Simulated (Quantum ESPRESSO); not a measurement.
# Energy of DySb along an even scaling of the cell

System: DySb (Fm-3m, 2 atoms in the cell).
Method: Kohn-Sham DFT of a periodic cell, PBE, SSSP 1.3 efficiency PBE, spin-polarised (Quantum ESPRESSO 7.5).

The 7 runs differ only in the geometry, by an even scaling of the cell at fixed fractional positions. The structure derives from an entry of the Crystallography Open Database.

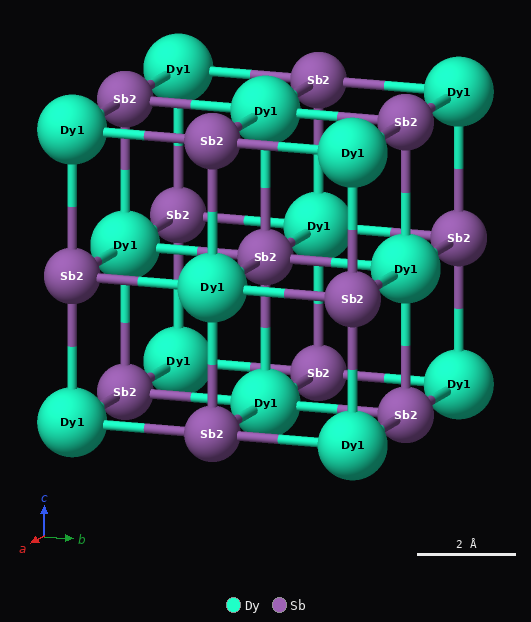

Figure 1. The structure of run 4 (ball-and-stick view of the cell 4 times as large as that of the calculation, set on its symmetry axes, seen slightly off an axis; atoms are numbered from 1 in the order of the input).

## The input of run 4
```
&CONTROL
  calculation = 'scf'
  prefix = 'pwscf'
  outdir = './tmp'
  pseudo_dir = './pseudo'
  tprnfor = .true.
  tstress = .true.
  disk_io = 'low'
/
&SYSTEM
  ibrav = 0
  nat = 2
  ntyp = 2
  ecutwfc = 55
  ecutrho = 440
  nbnd = 28
  occupations = 'smearing'
  smearing = 'fd'
  degauss = 0.00367493
  nspin = 2
  starting_magnetization(1) = 0.25
  starting_magnetization(2) = 0
/
&ELECTRONS
  conv_thr = 4d-10
  electron_maxstep = 120
  mixing_beta = 0.3
/
ATOMIC_SPECIES
Dy   162.5000 Dy.paw.z_20.atompaw.wentzcovitch.v1.2.upf
Sb   121.7600 sb_pbe_v1.4.uspp.F.UPF
CELL_PARAMETERS angstrom
   0.0000000000    3.0765000000    3.0765000000
   3.0765000000    0.0000000000    3.0765000000
   3.0765000000    3.0765000000    0.0000000000
ATOMIC_POSITIONS crystal
Dy     0.0000000000    0.0000000000    0.0000000000
Sb     0.5000000000    0.5000000000    0.5000000000
K_POINTS automatic
8 8 8 0 0 0
```

## File pp_density.in of run 4
```
&INPUTPP
  prefix = 'pwscf'
  outdir = './tmp'
  filplot = 'density.dat'
  plot_num = 0
/
&PLOT
  nfile = 1
  filepp(1) = 'density.dat'
  iflag = 3
  output_format = 6
  fileout = 'density.cube'
/
```

## File pp_potential.in of run 4
```
&INPUTPP
  prefix = 'pwscf'
  outdir = './tmp'
  filplot = 'potential.dat'
  plot_num = 11
/
&PLOT
  nfile = 1
  filepp(1) = 'potential.dat'
  iflag = 3
  output_format = 6
  fileout = 'potential.cube'
/
```

## File pp_spin.in of run 4
```
&INPUTPP
  prefix = 'pwscf'
  outdir = './tmp'
  filplot = 'spin.dat'
  plot_num = 6
/
&PLOT
  nfile = 1
  filepp(1) = 'spin.dat'
  iflag = 3
  output_format = 6
  fileout = 'spin.cube'
/
```

Command:
```bash
OMP_NUM_THREADS=1 mpirun -n 2 pw.x -nk 2 -in pw.in > pw.out
OMP_NUM_THREADS=1 mpirun -n 1 pp.x -in pp_density.in > pp_density.out
OMP_NUM_THREADS=1 mpirun -n 1 pp.x -in pp_potential.in > pp_potential.out
OMP_NUM_THREADS=1 mpirun -n 1 pp.x -in pp_spin.in > pp_spin.out
```

Run 6 has the same physical settings and fractional positions; its lattice vectors (Å) are:
```
   0.000000    3.116985    3.116985
   3.116985    0.000000    3.116985
   3.116985    3.116985    0.000000
```

## Results, with one run withheld

```tsv
run	volume per atom (Å³)	free energy per atom, from the lowest run given (meV)	pressure (GPa)
1	27.372	62.72	6.90
2	27.954	40.39	5.32
3	28.536	23.40	3.96
4	29.119	11.28	2.62
5	29.701	3.61	1.46
6	30.283	?	?
7	30.866	0.00	−0.52
```

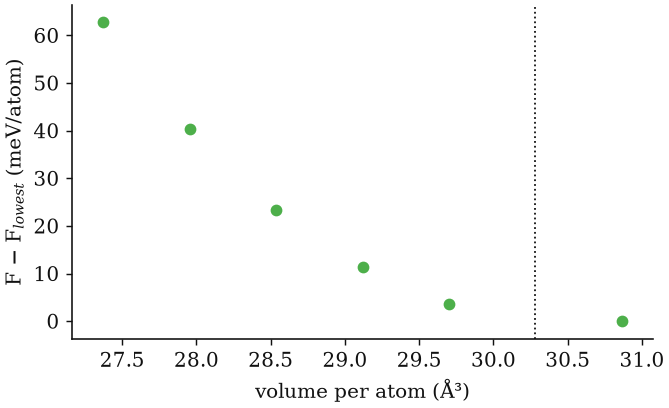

Figure 2. Free energy per atom of the runs given; the dotted line marks run 6.

Estimate the energy of run 6 from the others.

A cubic polynomial in V^(−2/3) (the Birch–Murnaghan form), fitted to the 6 runs given, misses them by at most 0.01 meV per atom. With x = V^(−2/3) − 0.10622 Å⁻², it reads F = 15.565 + 8144.8 x + 1.0331e+06 x² − 5.4208e+05 x³ (meV per atom). At run 6 it gives −0.03 meV per atom, and the run itself gives −0.04. The slope of the fit gives a pressure −dF/dV of 0.48 GPa there, and the run prints 0.44 GPa. The fit has its minimum at 30.567 Å³ per atom, where V d²F/dV² gives 50.7 GPa: the bulk modulus at this level, since symmetry fixes the shape and the positions.

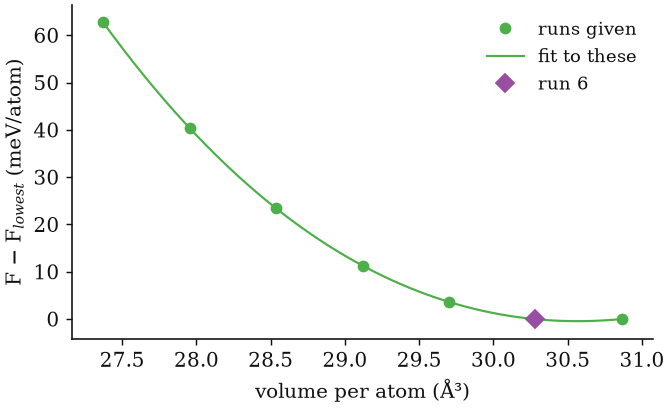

Figure 3. The fit and the withheld run.

## Some lines of the output (run 6)
```
[...]
     total energy              =    -962.38559564 Ry
     total energy              =    -962.38592978 Ry
     total energy              =    -962.38606989 Ry
     total energy              =    -962.38620157 Ry
     total energy              =    -962.38621131 Ry
     total energy              =    -962.38621425 Ry
     total energy              =    -962.38621474 Ry
     total energy              =    -962.38621468 Ry
     total energy              =    -962.38621470 Ry
     the Fermi energy is    10.9965 ev
!    total energy              =    -962.38621471 Ry
     The total energy is F=E-TS. E is the sum of the following terms:
     Computing stress (Cartesian axis) and pressure
          total   stress  (Ry/bohr**3)                   (kbar)     P=        4.41
```

Run times: 7 timed runs behind this (PBE single point; inputs of 2 atoms) needed 2 to 2.4 min of wall time each (median 2.2 min), on 2 MPI ranks of Arm Neoverse V1. The hosts were shared with other jobs.
